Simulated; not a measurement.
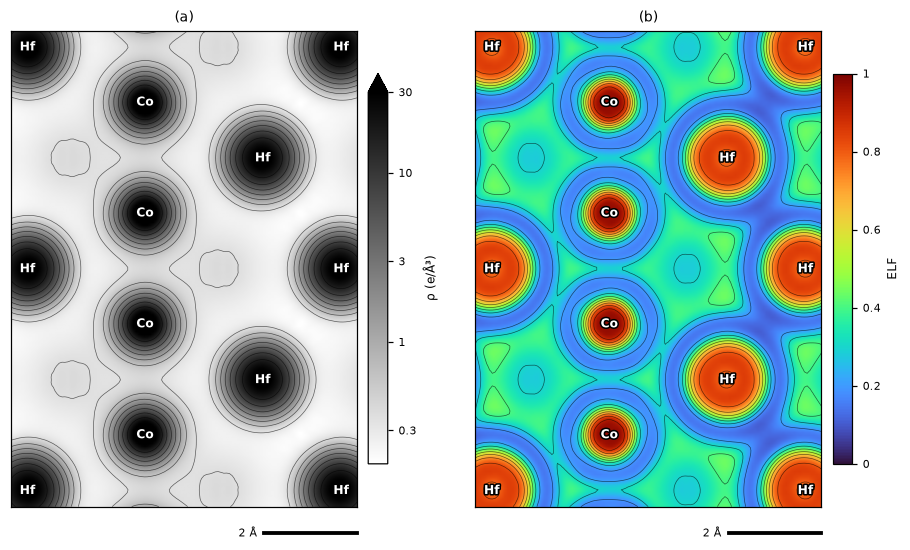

The picture shows: HfCo2. (a) valence charge density (pseudo); (b) electron localisation function on the (011) plane of the conventional cell.

Space group Fd-3m; spin-polarised.

All numbers below come from DFT PBEsol, scalar-relativistic, plane waves, PAW.

The density is the valence pseudo-density of a PAW calculation; it isn't the true density close to the nuclei.

Q: Read the bonding off the picture.

A: The plane passes through Hf and Co nuclei.
Co–Co (2.39 Å): the density is about 0.41 e/Å³ at the midpoint; the ELF is about 0.30 at the midpoint: no shared electron pair shows on this line.
Hf–Co (2.81 Å): the density is about 0.27 e/Å³ at the midpoint; the ELF is about 0.25 at the midpoint; no shared electron pair shows on this line.
Hf–Hf (2.93 Å): ρ is about 0.19 e/Å³ halfway; the ELF is about 0.15 at the midpoint; no localised pair shows between them.
Between the atoms the lowest density in this plane is 0.19 e/Å³.
The features right at Hf and Co lie inside the PAW spheres, where the map follows smoothed inner orbitals and isn't to be read closely.

Q: Does the calculation give a band gap?

A: It has no gap at the Fermi level in this calculation.

The PBEsol cell relaxation behind this (6 atoms in its input) took 6.1 min of wall time on one thread of Arm Neoverse V1, with a peak memory of 0.73 GiB. Launch command: `dft run input.yaml --threads 1 --pin off --max-ram 2560MiB --backend cpu --events-out ev --progress --plain --runs-dir out`. The host was shared with other jobs. The program was a development build.
